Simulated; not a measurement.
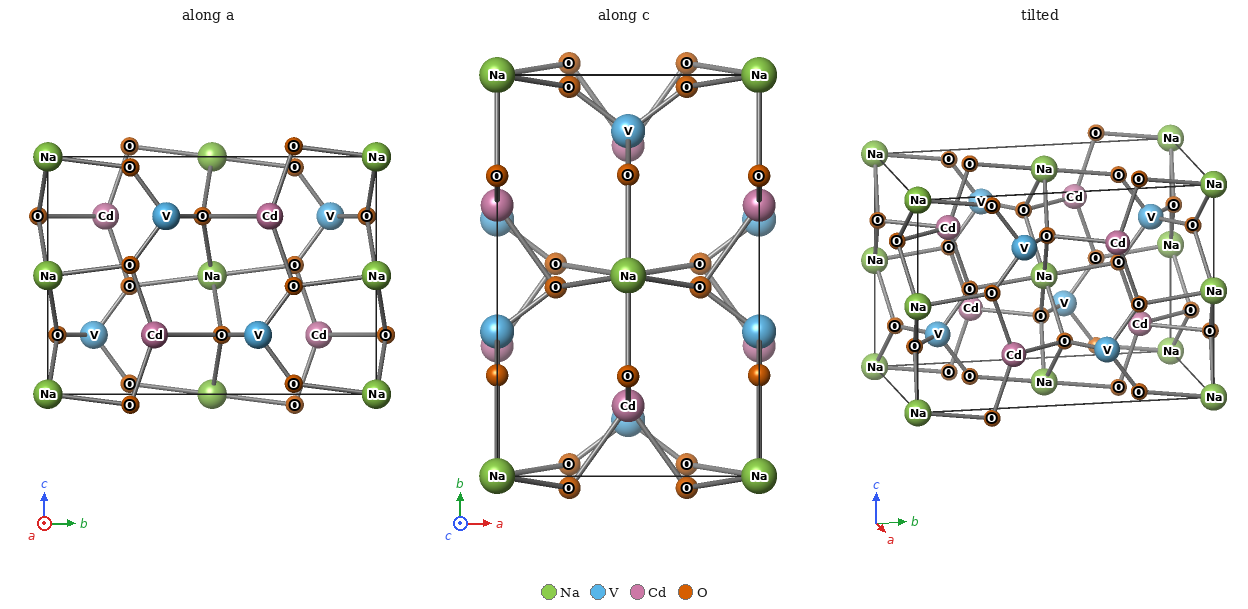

Ball-and-stick representation of a periodic structure, projected along the a axis, along the c axis and slightly off an axis. Atoms at the boundary of the conventional unit cell (the box) are drawn once for each face, edge or corner they touch.

**Read off the composition.**

NaVCdO$_{4}$. The cell holds 4 Na, 4 V, 4 Cd, 16 O, counting shared atoms by their share.

**What are the crystal system and the lattice centring?**

Base-centred orthorhombic.

**What are the neighbours of Cd?**

Each Cd has four O. Some metal-metal contacts may not be counted.

**What is Na bonded to?**

Six O in an octahedral arrangement. Some metal-metal contacts may not be counted.

**How do the bonded atoms link up through the crystal?**

With all bonds counted the structure is a three-dimensional framework. Leaving out the bonds to Na, what remains is VCdO4 chains along [001].

Starting structure: a structure listed in the Materials Project. Earlier steps of the study may have refined or changed the cell and positions. It went into a calculation with the program.

At this level of theory the cell isn't at rest (force components up to 0.6 eV/Å), so its distances can differ from those at equilibrium, the more so the softer the solid.

The run behind this (14 atoms in its input) took 2.2 min on one thread of AMD EPYC 7R13 (Zen 3). Command: `dft run input.yaml --threads 1 --pin off --max-ram 2560MiB --backend cpu --events-out ev --progress --plain --runs-dir out`. The host was shared, and the program was a development build.
